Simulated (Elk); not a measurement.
Run report: HgF, band-structure calculation (part 2 of 2)

The same run, continued: HgF (I4/mmm, 4 atoms in the cell); DFT, LDA (Perdew-Wang), all-electron APW+lo, speed of light scaled, Dirac cores, scalar-relativistic bands, no spin polarisation (Elk 11.2.3 (patched build)); R·Gmax 7.5, 10×10×10 k-mesh. The structure derives from an entry of the Crystallography Open Database. It belongs to a series of runs on one base structure; here: speed of light scaled by 1.5.

Geometry of the input (Å; fractional positions):
```
-1.8300  1.8300  5.4500
1.8300  -1.8300  5.4500
1.8300  1.8300  -5.4500
Hg 0.1110  0.1110  0.0000
Hg 0.8890  0.8890  0.0000
F  0.3230  0.3230  0.0000
F  0.6770  0.6770  0.0000
```

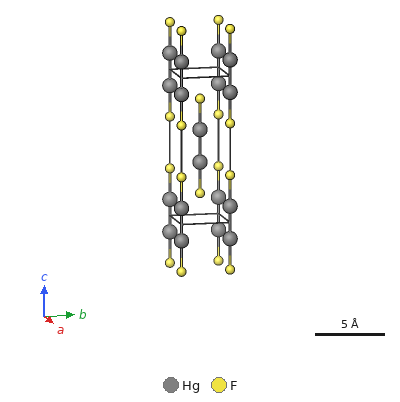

Figure 1. The input geometry (ball-and-stick view of the cell 2 times as large as that of the calculation, set on its symmetry axes, seen slightly off an axis).

INFO.OUT, continued:
```
┌──────────────────┐
│ Loop number : 16 │
└──────────────────┘

Energies :
 Fermi                       :     0.17674525501306
 sum of occupied eigenvalues :     -23113.202950983
 electron kinetic            :      40132.179893396
 core electron kinetic       :      39674.690692296
 Coulomb                     :     -77415.875332995
 Coulomb potential           :     -62292.395411439
 nuclear-nuclear             :     -3025.3223545277
 electron-nuclear            :     -86532.903109566
 Hartree                     :      12142.350131099
 Madelung                    :     -46269.677627276
 xc potential                :     -952.98743293971
 exchange                    :     -700.01248531887
 correlation                 :     -18.026894416738
 electron entropic           :    -0.30218793111677E-05
 total energy                :     -38001.734822357

Charges :
 core                        :    128.0000000
 valence                     :    50.00000000
 interstitial                :    7.653191969
 muffin-tins (core leakage)
  species : 1 (Hg)
   atom 1                    :    77.15419413     (  0.4508641580E-02)
   atom 2                    :    77.15419413     (  0.4508641580E-02)
  species : 2 (F)
   atom 1                    :    8.019209885     ( -0.9206249580E-06)
   atom 2                    :    8.019209885     ( -0.9206249580E-06)
 total in muffin-tins        :    170.3468080
 total calculated charge     :    177.9909009
 total charge                :    178.0000000
 error                       :   0.9099139403E-02

RMS change in Kohn-Sham potential (target) :   0.2233494211E-07 (  0.1000000000E-05)
Absolute change in total energy (target)   :   0.2148743079E-05 (  0.1000000000E-04)

Convergence targets achieved

┌──────────────────┐
│ Loop number : 17 │
└──────────────────┘

Energies :
 Fermi                       :     0.17674525763722
 sum of occupied eigenvalues :     -23113.202950482
 electron kinetic            :      40132.179893493
 core electron kinetic       :      39674.690691859
 Coulomb                     :     -77415.875332516
 Coulomb potential           :     -62292.395410735
 nuclear-nuclear             :     -3025.3223545277
 electron-nuclear            :     -86532.903109256
 Hartree                     :      12142.350131267
 Madelung                    :     -46269.677627149
 xc potential                :     -952.98743323966
 exchange                    :     -700.01248531007
 correlation                 :     -18.026894415463
 electron entropic           :    -0.30218806947689E-05
 total energy                :     -38001.734821771

Charges :
 core                        :    128.0000000
 valence                     :    50.00000000
 interstitial                :    7.653192041
 muffin-tins (core leakage)
  species : 1 (Hg)
   atom 1                    :    77.15419410     (  0.4508641548E-02)
   atom 2                    :    77.15419410     (  0.4508641548E-02)
  species : 2 (F)
   atom 1                    :    8.019209877     ( -0.9206251055E-06)
   atom 2                    :    8.019209877     ( -0.9206251055E-06)
 total in muffin-tins        :    170.3468080
 total calculated charge     :    177.9909009
 total charge                :    178.0000000
 error                       :   0.9099139331E-02

┌──────────────────────────────┐
│ Self-consistent loop stopped │
└──────────────────────────────┘

Warning : core states of species 1 leak from the muffin-tin :   0.4508641548E-02

Wrote STATE.OUT
```

File EVALCORE.OUT:
```
Species :    1 (Hg), atom :    1
 n =  1, l =  0, k =  1 :   -2871.228717
 n =  2, l =  0, k =  1 :   -491.7500456
 n =  2, l =  1, k =  1 :   -472.6718549
 n =  2, l =  1, k =  2 :   -444.9932130
 n =  3, l =  0, k =  1 :   -115.9300934
 n =  3, l =  1, k =  1 :   -107.0561006
 n =  3, l =  1, k =  2 :   -100.9815363
 n =  3, l =  2, k =  2 :   -85.13703781
 n =  3, l =  2, k =  3 :   -83.64365967
 n =  4, l =  0, k =  1 :   -24.80087251
 n =  4, l =  1, k =  1 :   -20.96923792
 n =  4, l =  1, k =  2 :   -19.51513747
 n =  4, l =  2, k =  2 :   -12.77664204
 n =  4, l =  2, k =  3 :   -12.46381956
 n =  4, l =  3, k =  3 :   -3.562021507
 n =  4, l =  3, k =  4 :   -3.490735283
 n =  5, l =  0, k =  1 :   -3.440366405

Species :    1 (Hg), atom :    2
 n =  1, l =  0, k =  1 :   -2871.228717
 n =  2, l =  0, k =  1 :   -491.7500456
 n =  2, l =  1, k =  1 :   -472.6718549
 n =  2, l =  1, k =  2 :   -444.9932130
 n =  3, l =  0, k =  1 :   -115.9300934
 n =  3, l =  1, k =  1 :   -107.0561006
 n =  3, l =  1, k =  2 :   -100.9815363
 n =  3, l =  2, k =  2 :   -85.13703781
 n =  3, l =  2, k =  3 :   -83.64365967
 n =  4, l =  0, k =  1 :   -24.80087251
 n =  4, l =  1, k =  1 :   -20.96923792
 n =  4, l =  1, k =  2 :   -19.51513747
 n =  4, l =  2, k =  2 :   -12.77664204
 n =  4, l =  2, k =  3 :   -12.46381956
 n =  4, l =  3, k =  3 :   -3.562021507
 n =  4, l =  3, k =  4 :   -3.490735283
 n =  5, l =  0, k =  1 :   -3.440366405

Species :    2 (F), atom :    1
 n =  1, l =  0, k =  1 :   -23.69859509

Species :    2 (F), atom :    2
 n =  1, l =  0, k =  1 :   -23.69859509
```

File EFG.OUT:
```
(electric field gradient tensor is in Cartesian coordinates)


Species :    1 (Hg), atom :    1

 EFG tensor :
  -1.620975451     -0.5786819807E-17 -0.3064895938E-15
 -0.5786819807E-17  -1.620975451     -0.8426591437E-16
 -0.3064895938E-15 -0.8426591437E-16   3.241950903
 trace :   0.1421085472E-13
 eigenvalues :
  -1.620975451      -1.620975451       3.241950903


Species :    1 (Hg), atom :    2

 EFG tensor :
  -1.620975451     -0.5356745704E-16 -0.3070372343E-15
 -0.5356745704E-16  -1.620975451     -0.9957057263E-16
 -0.3070372343E-15 -0.9957057263E-16   3.241950903
 trace :   0.2442490654E-13
 eigenvalues :
  -1.620975451      -1.620975451       3.241950903


Species :    2 (F), atom :    1

 EFG tensor :
  0.1617058466     -0.6575503545E-16  0.1857637606E-15
 -0.6575503545E-16  0.1617058466      0.9525135240E-16
  0.1857637606E-15  0.9525135240E-16 -0.3234116933
 trace :    0.000000000
 eigenvalues :
 -0.3234116933      0.1617058466      0.1617058466


Species :    2 (F), atom :    2

 EFG tensor :
  0.1617058466     -0.5653848548E-16  0.2107158731E-15
 -0.5653848548E-16  0.1617058466      0.1887874235E-15
  0.2107158731E-15  0.1887874235E-15 -0.3234116933
 trace :   0.1942890293E-14
 eigenvalues :
 -0.3234116933      0.1617058466      0.1617058466
```

File LINENGY.OUT:
```
Species : 1 (Hg), atom : 1
 APW functions :
  l = 0, energy derivative = 0 :   0.1500000000
  l = 1, energy derivative = 0 :   0.1500000000
  l = 2, energy derivative = 0 :   0.1500000000
  l = 3, energy derivative = 0 :   0.1500000000
  l = 4, energy derivative = 0 :   0.1500000000
  l = 5, energy derivative = 0 :   0.1500000000
  l = 6, energy derivative = 0 :   0.1500000000
  l = 7, energy derivative = 0 :   0.1500000000
  l = 8, energy derivative = 0 :   0.1500000000
 local-orbital functions :
  l.o. = 1, l = 0, energy derivative = 0 :   0.1500000000
  l.o. = 1, l = 0, energy derivative = 1 :   0.1500000000
  l.o. = 2, l = 1, energy derivative = 0 :   0.1500000000
  l.o. = 2, l = 1, energy derivative = 1 :   0.1500000000
  l.o. = 3, l = 2, energy derivative = 0 :   0.1500000000
  l.o. = 3, l = 2, energy derivative = 1 :   0.1500000000
  l.o. = 4, l = 1, energy derivative = 0 :   0.1500000000
  l.o. = 4, l = 1, energy derivative = 0 :   -2.006539643
  l.o. = 5, l = 2, energy derivative = 0 :   0.1500000000
  l.o. = 5, l = 2, energy derivative = 0 :   0.4065346644E-02

Species : 1 (Hg), atom : 2
 APW functions :
  l = 0, energy derivative = 0 :   0.1500000000
  l = 1, energy derivative = 0 :   0.1500000000
  l = 2, energy derivative = 0 :   0.1500000000
  l = 3, energy derivative = 0 :   0.1500000000
  l = 4, energy derivative = 0 :   0.1500000000
  l = 5, energy derivative = 0 :   0.1500000000
  l = 6, energy derivative = 0 :   0.1500000000
  l = 7, energy derivative = 0 :   0.1500000000
  l = 8, energy derivative = 0 :   0.1500000000
 local-orbital functions :
  l.o. = 1, l = 0, energy derivative = 0 :   0.1500000000
  l.o. = 1, l = 0, energy derivative = 1 :   0.1500000000
  l.o. = 2, l = 1, energy derivative = 0 :   0.1500000000
  l.o. = 2, l = 1, energy derivative = 1 :   0.1500000000
  l.o. = 3, l = 2, energy derivative = 0 :   0.1500000000
  l.o. = 3, l = 2, energy derivative = 1 :   0.1500000000
  l.o. = 4, l = 1, energy derivative = 0 :   0.1500000000
  l.o. = 4, l = 1, energy derivative = 0 :   -2.006539643
  l.o. = 5, l = 2, energy derivative = 0 :   0.1500000000
  l.o. = 5, l = 2, energy derivative = 0 :   0.4065346644E-02

Species : 2 (F), atom : 1
 APW functions :
  l = 0, energy derivative = 0 :   0.1500000000
  l = 1, energy derivative = 0 :   0.1500000000
  l = 2, energy derivative = 0 :   0.1500000000
  l = 3, energy derivative = 0 :   0.1500000000
  l = 4, energy derivative = 0 :   0.1500000000
  l = 5, energy derivative = 0 :   0.1500000000
  l = 6, energy derivative = 0 :   0.1500000000
  l = 7, energy derivative = 0 :   0.1500000000
  l = 8, energy derivative = 0 :   0.1500000000
 local-orbital functions :
  l.o. = 1, l = 0, energy derivative = 0 :   0.1500000000
  l.o. = 1, l = 0, energy derivative = 1 :   0.1500000000
  l.o. = 2, l = 1, energy derivative = 0 :   0.1500000000
  l.o. = 2, l = 1, energy derivative = 1 :   0.1500000000
  l.o. = 3, l = 0, energy derivative = 0 :   0.1500000000
  l.o. = 3, l = 0, energy derivative = 0 :  -0.4761619995
  l.o. = 4, l = 1, energy derivative = 0 :   0.1500000000
  l.o. = 4, l = 1, energy derivative = 0 :   0.2323165863
  l.o. = 5, l = 1, energy derivative = 0 :   0.1500000000
  l.o. = 5, l = 1, energy derivative = 1 :   0.1500000000
  l.o. = 5, l = 1, energy derivative = 2 :   0.1500000000

Species : 2 (F), atom : 2
 APW functions :
  l = 0, energy derivative = 0 :   0.1500000000
  l = 1, energy derivative = 0 :   0.1500000000
  l = 2, energy derivative = 0 :   0.1500000000
  l = 3, energy derivative = 0 :   0.1500000000
  l = 4, energy derivative = 0 :   0.1500000000
  l = 5, energy derivative = 0 :   0.1500000000
  l = 6, energy derivative = 0 :   0.1500000000
  l = 7, energy derivative = 0 :   0.1500000000
  l = 8, energy derivative = 0 :   0.1500000000
 local-orbital functions :
  l.o. = 1, l = 0, energy derivative = 0 :   0.1500000000
  l.o. = 1, l = 0, energy derivative = 1 :   0.1500000000
  l.o. = 2, l = 1, energy derivative = 0 :   0.1500000000
  l.o. = 2, l = 1, energy derivative = 1 :   0.1500000000
  l.o. = 3, l = 0, energy derivative = 0 :   0.1500000000
  l.o. = 3, l = 0, energy derivative = 0 :  -0.4761619995
  l.o. = 4, l = 1, energy derivative = 0 :   0.1500000000
  l.o. = 4, l = 1, energy derivative = 0 :   0.2323165863
  l.o. = 5, l = 1, energy derivative = 0 :   0.1500000000
  l.o. = 5, l = 1, energy derivative = 1 :   0.1500000000
  l.o. = 5, l = 1, energy derivative = 2 :   0.1500000000
```

Results in brief:

| quantity | value |
| --- | --- |
| outcome | converged |
| space group (tolerance 0.01 Å) | I4/mmm (139) |
| total energy | −38001.734822 hartree |
| Fermi energy | 0.176745 hartree |
| hardware | 1 thread of Arm Neoverse N1, 16 GiB of memory available, shared host |
| wall time | 7.2 min |
| peak memory | 0.22 GiB |

Notes:

The program warns: core states of species 1 leak from the muffin-tin. Spin–orbit coupling is left out, which matters for Hg.
